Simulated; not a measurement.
Run report: BaTiO₃, geometry relaxation (part 1 of 2)

BaTiO₃ (P4mm, 5 atoms in the cell), computed with DFT PBE, scalar-relativistic, plane waves, PAW, no spin polarisation.

The structure derives from an entry of the Crystallography Open Database. Figures and captions count atoms from 1; the log counts them from 0 in places.

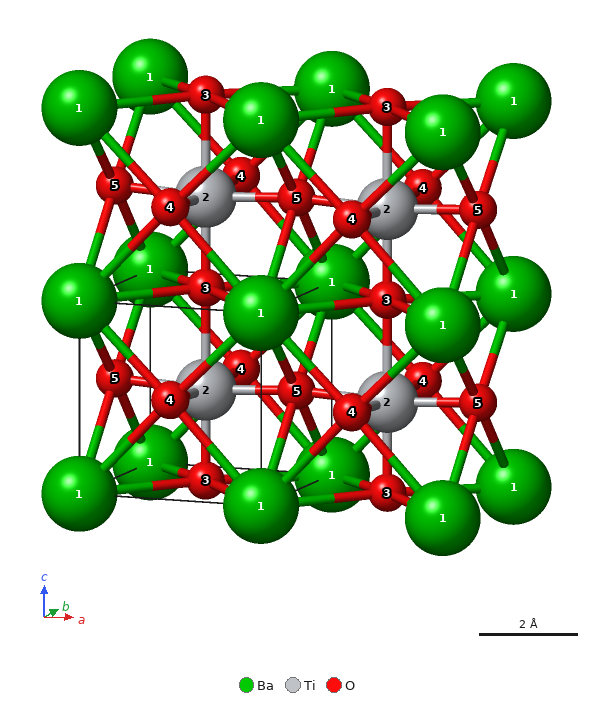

Figure 1. The starting structure (ball-and-stick view of the cell of the calculation, repeated 2 × 1 × 2, seen slightly off an axis; atoms are numbered from 1 in the order of the input). An atom can appear more than once, as a periodic image.

The input
```yaml
crystal:
  lattice:
    - [3.9998, 0.0, 0.0]
    - [0.0, 3.9998, 0.0]
    - [0.0, 0.0, 4.018]
  atoms:
    - { symbol: Ba, position: [0.0, 0.0, 0.0] }
    - { symbol: Ti, position: [0.5, 0.5, 0.49] }
    - { symbol: O, position: [0.5, 0.5, 0.019] }
    - { symbol: O, position: [0.5, 0.0, 0.517] }
    - { symbol: O, position: [0.0, 0.5, 0.517] }
basis:
  ecutwfc: 420
kpoints:
  mp_grid: { grid: [8, 8, 8] }
hamiltonian:
  xc: pbe
scf:
  occupations: { method: gaussian, width: 0.02 }
output:
  forces: true
  stress: true
  eigenvalues: true
  write_density: true
  write_potential: true
  elf: true
  volumetric_format: npy
relax:
  adjacent_minimum: "off"
  f_tol: 0.005
  max_steps: 80
  cell: { stress_tol: 0.05 }
```

Launch command:
```bash
dft run input.yaml --threads 8 --pin off --max-ram 22528MiB --backend cpu --events-out ev --progress --plain --runs-dir out
```

What the program printed
```
Engine: dft, x86_64-unknown-linux-gnu
Pseudopotentials: kind: paw
Pseudopotential: Ba, paw, valence charge 10, recommended cutoff 420 eV (normal), Ba.paw
Pseudopotential: Ti, paw, valence charge 12, recommended cutoff 420 eV (normal), Ti.paw
Pseudopotential: O, paw, valence charge 6, recommended cutoff 420 eV (normal), O.paw
Functional definition: PBE
  parameter kappa = 0.804
  parameter beta = 0.06672455060314922
  exchange = pbe_x(kappa = kappa, mu = beta*pi^2/3)
  correlation = pbe_c(beta = beta)
Crystal: 5 atoms, lattice volume = 64.282 Å³
Basis set: ecut = 420 eV, 1237 PW (Γ), exchange–correlation on 54×54×54 points (8 copies of the dense FFT grid, shifted against one another)
Bands: 25, of which v1, the nominal top of the filled ones, is band 20 counted from 1 (19 counted from 0)
Symmetry: 8 space group operations
Space group: P4mm (ITA 99), of the structure as read, at distance tolerance 4.0e-5 Å
k-points: 75 of 512 (time reversal used)
Non-local potential: Ba, projectors of the file, l = 0: 3, l = 1: 2, l = 2: 2, l = 3: 2
Non-local potential: Ti, projectors of the file, l = 0: 3, l = 1: 2, l = 2: 3, l = 3: 1
Non-local potential: O, projectors of the file, l = 0: 2, l = 1: 2, l = 2: 1
PAW form: soft (Blöchl's): semilocal exchange-correlation on the pseudo side does not see the compensation charge
PAW one-centre angular grid: Ba, 194 points (default); XC on 64 Gauss nodes
PAW one-centre angular grid: Ti, 590 points (default); XC on 64 Gauss nodes
PAW one-centre angular grid: O, 110 points (default); XC on 64 Gauss nodes
Initial density: superposition of atomic densities (neutral atoms: chi_scale 0, normalization atom), corrected by the library's trained network
Initial wavefunctions: pseudopotential atomic-orbital guess
Functional: x = pbe(κ = 0.804, μ = 0.2195149727645171), c = pbe(β = 0.06672455060314922)
SCF iter   1: F=—  HF=-10159.578024 eV  |F-HF|=—  |Δ(HF+E_count)|=         —  Δρ=1.61e-3  dr2=1.01e-3  ethr=1.77e-3  ⟨swp⟩=6.4  Hψ=9470  notcnv=0
preconditioner: auto → Resta (q_TF=auto, 2.521 Å⁻¹)  ε∞=5.9  [insulator: Δε(μ)=1.818 eV  Ē_g=11.890 eV  σ=0.020 eV  W_gap=1.00  n_scr=18 (ndim 8)  ℏωp=26.2 eV  f_vac=0.000  D(μ)=0.00/eV (n_scr^D=0)  ε∞_Penn≈5.9]
SCF iter   2: F=—  HF=-10159.578319 eV  |F-HF|=—  |Δ(HF+E_count)|=   2.96e-4  Δρ=7.83e-4  dr2=2.59e-4  ethr=2.52e-6  ⟨swp⟩=2.0  Hψ=4037  notcnv=0  defer=24
SCF iter   3: F=—  HF=-10159.578458 eV  |F-HF|=—  |Δ(HF+E_count)|=   1.39e-4  Δρ=1.09e-4  dr2=1.36e-5  ethr=6.47e-7  ⟨swp⟩=2.6  Hψ=2545  notcnv=0  defer=25
SCF iter   4: F=—  HF=-10159.577733 eV  |F-HF|=—  |Δ(HF+E_count)|=   7.26e-4  Δρ=5.42e-5  dr2=2.03e-6  ethr=3.40e-8  ⟨swp⟩=2.1  Hψ=3245  notcnv=0  defer=25
SCF iter   5: F=—  HF=-10159.577733 eV  |F-HF|=—  |Δ(HF+E_count)|=   6.59e-8  Δρ=1.70e-5  dr2=1.13e-7  ethr=5.08e-9  ⟨swp⟩=2.4  Hψ=3096  notcnv=0  defer=25
SCF iter   6: F=-10159.577733 eV  HF=-10159.577733 eV  |F-HF|=1.43e-9  |Δ(HF+E_count)|=   2.13e-8  Δρ=3.62e-6  dr2=5.24e-9  ethr=2.50e-10  ⟨swp⟩=11.5  Hψ=13878  notcnv=0
SCF 1 converged in 6 iterations: F = -10159.577733 eV  dr2 = 5.24e-9
  greatest PAW one-centre occupation: 0.999 electrons in one spin orbital (limit 2), on the Ti atom at site 1 (counted from 0), in its partial waves of l = 0
relax step   1: F+E_penalty+E_count = -10159.57773263 eV  Δ(F+E_penalty+E_count) = +0.000e0 eV  max|allowed force component| = 3.105e-1 eV/Å  Δτ_max = 0.0000 Å  P = +2.428 GPa  Ω = 64.282 Å³  (6 SCF iters, dr2 threshold 1.00e-7 eV, accepted)
Crystal: 5 atoms, lattice volume = 65.432 Å³
Basis set: ecut = 420 eV, 1309 PW (Γ), exchange–correlation on 54×54×54 points (8 copies of the dense FFT grid, shifted against one another)
Initial density: handed on by an earlier stage of this run
Initial wavefunctions: those handed on with the density
iter 1 solved again at ethr=9.89e-6 eV; its pass at ethr=3.10e-3 eV (dr2=3.96e-3 eV) is discarded
SCF iter   1: F=—  HF=-10159.587088 eV  |F-HF|=—  |Δ(HF+E_count)|=         —  Δρ=2.74e-3  dr2=4.08e-3  ethr=9.89e-6  ⟨swp⟩=1.4  Hψ=9984  notcnv=0
preconditioner: auto → Resta (q_TF=auto, 2.513 Å⁻¹)  ε∞=5.8  [insulator: Δε(μ)=1.766 eV  Ē_g=11.793 eV  σ=0.020 eV  W_gap=1.00  n_scr=18 (ndim 8)  ℏωp=26.0 eV  f_vac=0.000  D(μ)=0.00/eV (n_scr^D=0)  ε∞_Penn≈5.8]
SCF iter   2: F=—  HF=-10159.586593 eV  |F-HF|=—  |Δ(HF+E_count)|=   4.96e-4  Δρ=1.19e-3  dr2=9.32e-4  ethr=9.89e-6  ⟨swp⟩=2.3  Hψ=2903  notcnv=0
SCF iter   3: F=—  HF=-10159.586494 eV  |F-HF|=—  |Δ(HF+E_count)|=   9.90e-5  Δρ=3.09e-4  dr2=8.47e-5  ethr=2.33e-6  ⟨swp⟩=1.1  Hψ=1912  notcnv=0
SCF iter   4: F=—  HF=-10159.585775 eV  |F-HF|=—  |Δ(HF+E_count)|=   7.19e-4  Δρ=5.47e-5  dr2=1.75e-6  ethr=2.12e-7  ⟨swp⟩=2.2  Hψ=3135  notcnv=0
iter 5 did not close the SCF: its close was put off for the readings that it lacked (scf_convergence_deferred on its scf_iter line)
SCF iter   5: F=-10159.585775 eV  HF=-10159.585775 eV  |F-HF|=3.64e-8  |Δ(HF+E_count)|=   4.66e-7  Δρ=1.33e-5  dr2=7.07e-8  ethr=4.37e-9  ⟨swp⟩=2.0  Hψ=3035  notcnv=0
SCF iter   6: F=-10159.585775 eV  HF=-10159.585775 eV  |F-HF|=1.02e-9  |Δ(HF+E_count)|=   4.72e-8  Δρ=2.96e-6  dr2=4.87e-9  ethr=1.77e-10  ⟨swp⟩=6.5  Hψ=12399  notcnv=0
SCF 2 converged in 6 iterations: F = -10159.585775 eV  dr2 = 4.87e-9
[... from here on the iterations of each SCF are left out, up to the last one ...]
relax step   2: F+E_penalty+E_count = -10159.58577514 eV  Δ(F+E_penalty+E_count) = -8.043e-3 eV  max|allowed force component| = 3.187e-1 eV/Å  Δτ_max = 0.0174 Å  P = -0.395 GPa  Ω = 65.432 Å³  energy of the carried Pulay correction = -3.878e-3 eV  (6 SCF iters, dr2 threshold 5.00e-7 eV, accepted)
Crystal: 5 atoms, lattice volume = 65.392 Å³
preconditioner: auto → Resta (q_TF=auto, 2.514 Å⁻¹)  ε∞=5.8  [insulator: Δε(μ)=1.795 eV  Ē_g=11.826 eV  σ=0.020 eV  W_gap=1.00  n_scr=18 (ndim 8)  ℏωp=26.0 eV  f_vac=0.000  D(μ)=0.00/eV (n_scr^D=0)  ε∞_Penn≈5.8]
SCF 3 converged in 6 iterations: F = -10159.587845 eV  dr2 = 7.04e-10
relax step   3: F+E_penalty+E_count = -10159.58784509 eV  Δ(F+E_penalty+E_count) = -2.070e-3 eV  max|allowed force component| = 2.736e-1 eV/Å  Δτ_max = 0.0065 Å  P = -0.237 GPa  Ω = 65.392 Å³  energy of the carried Pulay correction = -3.742e-3 eV  (6 SCF iters, dr2 threshold 5.00e-7 eV, accepted)
Crystal: 5 atoms, lattice volume = 65.332 Å³
Basis set: ecut = 420 eV, 1301 PW (Γ), exchange–correlation on 54×54×54 points (8 copies of the dense FFT grid, shifted against one another)
preconditioner: auto → Resta (q_TF=auto, 2.514 Å⁻¹)  ε∞=5.8  [insulator: Δε(μ)=1.785 eV  Ē_g=11.861 eV  σ=0.020 eV  W_gap=1.00  n_scr=18 (ndim 8)  ℏωp=26.0 eV  f_vac=0.000  D(μ)=0.00/eV (n_scr^D=0)  ε∞_Penn≈5.8]
SCF 4 converged in 6 iterations: F = -10159.595275 eV  dr2 = 1.38e-8
relax step   4: F+E_penalty+E_count = -10159.59527533 eV  Δ(F+E_penalty+E_count) = -7.430e-3 eV  max|allowed force component| = 2.855e-1 eV/Å  Δτ_max = 0.0214 Å  P = +0.401 GPa  Ω = 65.332 Å³  energy of the carried Pulay correction = -3.541e-3 eV  (6 SCF iters, dr2 threshold 5.00e-7 eV, accepted)
Crystal: 5 atoms, lattice volume = 66.560 Å³
Basis set: ecut = 420 eV, 1317 PW (Γ), exchange–correlation on 54×54×54 points (8 copies of the dense FFT grid, shifted against one another)
preconditioner: auto → Resta (q_TF=auto, 2.506 Å⁻¹)  ε∞=5.7  [insulator: Δε(μ)=1.757 eV  Ē_g=11.862 eV  σ=0.020 eV  W_gap=1.00  n_scr=18 (ndim 8)  ℏωp=25.7 eV  f_vac=0.000  D(μ)=0.00/eV (n_scr^D=0)  ε∞_Penn≈5.7]
SCF 5 converged in 6 iterations: F = -10159.602382 eV  dr2 = 5.84e-8
  Residual-converged pass: ⟨swp⟩=1.0  Hψ=2176  notcnv=0  max |occ|·‖R‖ = 7.0e-9 eV (tolerance 1.0e-8 eV)  dr2=5.84e-8  dr2_onsite=2.49e-9  max |Δocc| = 0.0e0
relax step   5: F+E_penalty+E_count = -10159.60238225 eV  Δ(F+E_penalty+E_count) = -7.107e-3 eV  max|allowed force component| = 2.387e-1 eV/Å  Δτ_max = 0.0479 Å  P = -0.472 GPa  Ω = 66.560 Å³  energy of the carried Pulay correction = -7.612e-3 eV  (6 SCF iters, dr2 threshold 5.00e-7 eV, accepted)
Crystal: 5 atoms, lattice volume = 66.117 Å³
preconditioner: auto → Resta (q_TF=auto, 2.509 Å⁻¹)  ε∞=5.6  [insulator: Δε(μ)=1.861 eV  Ē_g=12.000 eV  σ=0.020 eV  W_gap=1.00  n_scr=18 (ndim 8)  ℏωp=25.8 eV  f_vac=0.000  D(μ)=0.00/eV (n_scr^D=0)  ε∞_Penn≈5.6]
SCF 6 converged in 6 iterations: F = -10159.607782 eV  dr2 = 2.49e-8
relax step   6: F+E_penalty+E_count = -10159.60778236 eV  Δ(F+E_penalty+E_count) = -5.400e-3 eV  max|allowed force component| = 1.942e-2 eV/Å  Δτ_max = 0.0116 Å  P = +0.200 GPa  Ω = 66.117 Å³  energy of the carried Pulay correction = -6.152e-3 eV  (6 SCF iters, dr2 threshold 5.00e-7 eV, accepted)
Crystal: 5 atoms, lattice volume = 66.244 Å³
preconditioner: auto → Resta (q_TF=auto, 2.508 Å⁻¹)  ε∞=5.6  [insulator: Δε(μ)=1.832 eV  Ē_g=11.979 eV  σ=0.020 eV  W_gap=1.00  n_scr=18 (ndim 8)  ℏωp=25.8 eV  f_vac=0.000  D(μ)=0.00/eV (n_scr^D=0)  ε∞_Penn≈5.6]
SCF 7 converged in 6 iterations: F = -10159.607805 eV  dr2 = 1.95e-9
relax step   7: F+E_penalty+E_count = -10159.60780544 eV  Δ(F+E_penalty+E_count) = -2.308e-5 eV  max|allowed force component| = 2.618e-2 eV/Å  Δτ_max = 0.0066 Å  P = +0.224 GPa  Ω = 66.244 Å³  energy of the carried Pulay correction = -6.571e-3 eV  (6 SCF iters, dr2 threshold 3.67e-7 eV, accepted)
Crystal: 5 atoms, lattice volume = 66.357 Å³
preconditioner: auto → Resta (q_TF=auto, 2.508 Å⁻¹)  ε∞=5.6  [insulator: Δε(μ)=1.842 eV  Ē_g=11.984 eV  σ=0.020 eV  W_gap=1.00  n_scr=18 (ndim 8)  ℏωp=25.8 eV  f_vac=0.000  D(μ)=0.00/eV (n_scr^D=0)  ε∞_Penn≈5.6]
SCF 8 converged in 6 iterations: F = -10159.607532 eV  dr2 = 3.67e-10
relax step   8: F+E_penalty+E_count = -10159.60753215 eV  Δ(F+E_penalty+E_count) = +2.733e-4 eV  max|allowed force component| = 6.470e-3 eV/Å  Δτ_max = 0.0032 Å  P = -0.002 GPa  Ω = 66.357 Å³  energy of the carried Pulay correction = -6.944e-3 eV  (6 SCF iters, dr2 threshold 2.47e-7 eV, accepted)
Crystal: 5 atoms, lattice volume = 66.365 Å³
preconditioner: auto → Resta (q_TF=auto, 2.508 Å⁻¹)  ε∞=5.6  [insulator: Δε(μ)=1.843 eV  Ē_g=11.986 eV  σ=0.020 eV  W_gap=1.00  n_scr=18 (ndim 8)  ℏωp=25.8 eV  f_vac=0.000  D(μ)=0.00/eV (n_scr^D=0)  ε∞_Penn≈5.6]
SCF 9 converged in 6 iterations: F = -10159.607508 eV  dr2 = 3.58e-10
relax step   9: F+E_penalty+E_count = -10159.60750844 eV  Δ(F+E_penalty+E_count) = +2.372e-5 eV  max|allowed force component| = 1.911e-3 eV/Å  Δτ_max = 0.0004 Å  P = -0.011 GPa  Ω = 66.365 Å³  energy of the carried Pulay correction = -6.970e-3 eV  (6 SCF iters, dr2 threshold 2.62e-9 eV, accepted)
Basis set: ecut = 420 eV, 1301 PW (Γ), exchange–correlation on 54×54×60 points (8 copies of the dense FFT grid, shifted against one another)
Initial wavefunctions: pseudopotential atomic-orbital guess (no wavefunctions were taken with the density)
preconditioner: auto → Resta (q_TF=auto, 2.508 Å⁻¹)  ε∞=5.6  [insulator: Δε(μ)=1.844 eV  Ē_g=11.987 eV  σ=0.020 eV  W_gap=1.00  n_scr=18 (ndim 8)  ℏωp=25.8 eV  f_vac=0.000  D(μ)=0.00/eV (n_scr^D=0)  ε∞_Penn≈5.6]
SCF 10 converged in 6 iterations: F = -10159.618243 eV  dr2 = 3.44e-11
relax step  10: F+E_penalty+E_count = -10159.61824252 eV  Δ(F+E_penalty+E_count) = -1.073e-2 eV  max|allowed force component| = 1.925e-3 eV/Å  Δτ_max = 0.0000 Å  P = +0.261 GPa  Ω = 66.365 Å³  stress off target by 5.49e-1 GPa  SCF on the basis re-selected at this cell (its energy is not comparable with the rows above)  (6 SCF iters)
basis re-selected at this cell: Δ(F+E_penalty+E_count) = -1.073e-2 eV, ΔP = +0.272 GPa vs the last step (what re-selecting the basis moved, of the pressure what is left beyond the Pulay correction that the steps carried, after the strain that the cell walked since its last selection, with what the two solves' SCF thresholds leave and, on support functions, any second-order correction that the steps lacked; it is no measure of the basis error at this ecutwfc). The dense FFT grid was sized anew with the basis: this SCF ran on 27×27×30 points, the steps before it on 27×27×27, so part of this shift can come from that change (see relax.cell in the input reference). This SCF's stress stands 5.49e-1 GPa from its target on what of the cell is left free (relax.cell.stress_tol is 5.00e-2 GPa) and its largest allowed force component is 1.92e-3 eV/Å (relax.f_tol is 5.00e-3 eV/Å): not within both, so this SCF does not close the relaxation
Crystal: 5 atoms, lattice volume = 66.648 Å³
Basis set: ecut = 420 eV, 1303 PW (Γ), exchange–correlation on 54×54×60 points (8 copies of the dense FFT grid, shifted against one another)
preconditioner: auto → Resta (q_TF=auto, 2.506 Å⁻¹)  ε∞=5.6  [insulator: Δε(μ)=1.821 eV  Ē_g=11.981 eV  σ=0.020 eV  W_gap=1.00  n_scr=18 (ndim 8)  ℏωp=25.7 eV  f_vac=0.000  D(μ)=0.00/eV (n_scr^D=0)  ε∞_Penn≈5.6]
SCF 11 converged in 6 iterations: F = -10159.618028 eV  dr2 = 3.21e-9
relax step  11: F+E_penalty+E_count = -10159.61802804 eV  Δ(F+E_penalty+E_count) = +2.145e-4 eV  max|allowed force component| = 3.113e-2 eV/Å  Δτ_max = 0.0087 Å  P = +0.076 GPa  Ω = 66.648 Å³  energy of the carried Pulay correction = -9.510e-4 eV  (6 SCF iters, dr2 threshold 5.00e-7 eV, accepted)
Crystal: 5 atoms, lattice volume = 66.697 Å³
preconditioner: auto → Resta (q_TF=auto, 2.505 Å⁻¹)  ε∞=5.6  [insulator: Δε(μ)=1.843 eV  Ē_g=11.997 eV  σ=0.020 eV  W_gap=1.00  n_scr=18 (ndim 8)  ℏωp=25.7 eV  f_vac=0.000  D(μ)=0.00/eV (n_scr^D=0)  ε∞_Penn≈5.6]
SCF 12 converged in 6 iterations: F = -10159.617930 eV  dr2 = 1.59e-10
relax step  12: F+E_penalty+E_count = -10159.61792973 eV  Δ(F+E_penalty+E_count) = +9.831e-5 eV  max|allowed force component| = 5.243e-3 eV/Å  Δτ_max = 0.0025 Å  P = -0.005 GPa  Ω = 66.697 Å³  energy of the carried Pulay correction = -1.120e-3 eV  (6 SCF iters, dr2 threshold 6.06e-8 eV, accepted)
Crystal: 5 atoms, lattice volume = 66.702 Å³
preconditioner: auto → Resta (q_TF=auto, 2.505 Å⁻¹)  ε∞=5.6  [insulator: Δε(μ)=1.844 eV  Ē_g=11.998 eV  σ=0.020 eV  W_gap=1.00  n_scr=18 (ndim 8)  ℏωp=25.7 eV  f_vac=0.000  D(μ)=0.00/eV (n_scr^D=0)  ε∞_Penn≈5.6]
SCF 13 converged in 6 iterations: F = -10159.617916 eV  dr2 = 6.59e-11
relax step  13: F+E_penalty+E_count = -10159.61791573 eV  Δ(F+E_penalty+E_count) = +1.400e-5 eV  max|allowed force component| = 9.372e-4 eV/Å  Δτ_max = 0.0008 Å  P = +0.000 GPa  Ω = 66.702 Å³  energy of the carried Pulay correction = -1.137e-3 eV  (6 SCF iters, dr2 threshold 1.72e-9 eV, accepted)
SCF 14 converged in 6 iterations: F = -10159.619129 eV  dr2 = 5.00e-12
relax step  14: F+E_penalty+E_count = -10159.61912862 eV  Δ(F+E_penalty+E_count) = -1.213e-3 eV  max|allowed force component| = 8.589e-4 eV/Å  Δτ_max = 0.0000 Å  P = +0.013 GPa  Ω = 66.702 Å³  stress off target by 5.58e-2 GPa  SCF on the basis re-selected at this cell (its energy is not comparable with the rows above)  (6 SCF iters)
basis re-selected at this cell: Δ(F+E_penalty+E_count) = -1.213e-3 eV, ΔP = +0.013 GPa vs the last step (what re-selecting the basis moved, of the pressure what is left beyond the Pulay correction that the steps carried, after the strain that the cell walked since its last selection, with what the two solves' SCF thresholds leave and, on support functions, any second-order correction that the steps lacked; it is no measure of the basis error at this ecutwfc). This SCF's stress stands 5.58e-2 GPa from its target on what of the cell is left free (relax.cell.stress_tol is 5.00e-2 GPa) and its largest allowed force component is 8.59e-4 eV/Å (relax.f_tol is 5.00e-3 eV/Å): not within both, so this SCF does not close the relaxation
Crystal: 5 atoms, lattice volume = 66.741 Å³
preconditioner: auto → Resta (q_TF=auto, 2.505 Å⁻¹)  ε∞=5.6  [insulator: Δε(μ)=1.841 eV  Ē_g=11.998 eV  σ=0.020 eV  W_gap=1.00  n_scr=18 (ndim 8)  ℏωp=25.7 eV  f_vac=0.000  D(μ)=0.00/eV (n_scr^D=0)  ε∞_Penn≈5.6]
SCF 15 converged in 6 iterations: F = -10159.619014 eV  dr2 = 2.44e-10
relax step  15: F+E_penalty+E_count = -10159.61901422 eV  Δ(F+E_penalty+E_count) = +1.144e-4 eV  max|allowed force component| = 7.582e-4 eV/Å  Δτ_max = 0.0013 Å  P = -0.003 GPa  Ω = 66.741 Å³  energy of the carried Pulay correction = -1.285e-4 eV  (6 SCF iters, dr2 threshold 7.80e-9 eV, accepted)
iter 1 solved again at ethr=2.17e-8 eV; its pass at ethr=3.10e-3 eV (dr2=8.70e-6 eV) is discarded
SCF iter   1: F=—  HF=-10159.619462 eV  |F-HF|=—  |Δ(HF+E_count)|=         —  Δρ=2.29e-5  dr2=1.74e-7  ethr=2.17e-8  ⟨swp⟩=3.3  Hψ=15257  notcnv=0
preconditioner: auto → Resta (q_TF=auto, 2.505 Å⁻¹)  ε∞=5.6  [insulator: Δε(μ)=1.844 eV  Ē_g=12.000 eV  σ=0.020 eV  W_gap=1.00  n_scr=18 (ndim 8)  ℏωp=25.7 eV  f_vac=0.000  D(μ)=0.00/eV (n_scr^D=0)  ε∞_Penn≈5.6]
SCF iter   2: F=—  HF=-10159.619149 eV  |F-HF|=—  |Δ(HF+E_count)|=   3.13e-4  Δρ=1.07e-5  dr2=3.20e-8  ethr=4.34e-10  ⟨swp⟩=2.9  Hψ=3828  notcnv=0
SCF iter   3: F=—  HF=-10159.619149 eV  |F-HF|=—  |Δ(HF+E_count)|=   2.91e-8  Δρ=7.34e-6  dr2=1.47e-8  ethr=8.00e-11  ⟨swp⟩=1.2  Hψ=1906  notcnv=0
SCF iter   4: F=—  HF=-10159.619149 eV  |F-HF|=—  |Δ(HF+E_count)|=   3.24e-8  Δρ=1.30e-6  dr2=7.30e-10  ethr=3.67e-11  ⟨swp⟩=2.4  Hψ=3087  notcnv=0
SCF iter   5: F=—  HF=-10159.619149 eV  |F-HF|=—  |Δ(HF+E_count)|=  5.88e-10  Δρ=4.89e-7  dr2=1.20e-10  ethr=1.82e-12  ⟨swp⟩=1.3  Hψ=2041  notcnv=0
SCF iter   6: F=-10159.619149 eV  HF=-10159.619149 eV  |F-HF|=1.09e-11  |Δ(HF+E_count)|=  2.91e-11  Δρ=2.51e-7  dr2=2.70e-11  ethr=1.00e-12  ⟨swp⟩=6.0  Hψ=8344  notcnv=0
SCF 16 converged in 6 iterations: F = -10159.619149 eV  dr2 = 2.70e-11
relax step  16: F+E_penalty+E_count = -10159.61914883 eV  Δ(F+E_penalty+E_count) = -1.346e-4 eV  max|allowed force component| = 7.790e-4 eV/Å  Δτ_max = 0.0000 Å  P = -0.002 GPa  Ω = 66.741 Å³  stress off target by 3.81e-3 GPa  SCF on the basis re-selected at this cell (its energy is not comparable with the rows above)  (6 SCF iters)
```

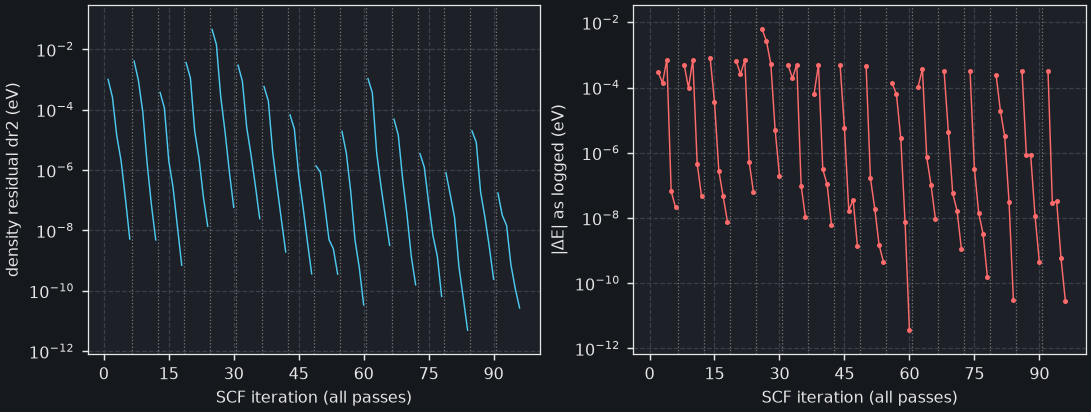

Figure 2. Convergence of the self-consistent field: density residual dr2 and size of the energy change against the SCF iteration. The dotted lines part the SCF passes of the relaxation: geometry steps, rejected trials and re-solves on a re-selected basis. The 16 passes take 6 iterations each, 96 in all.
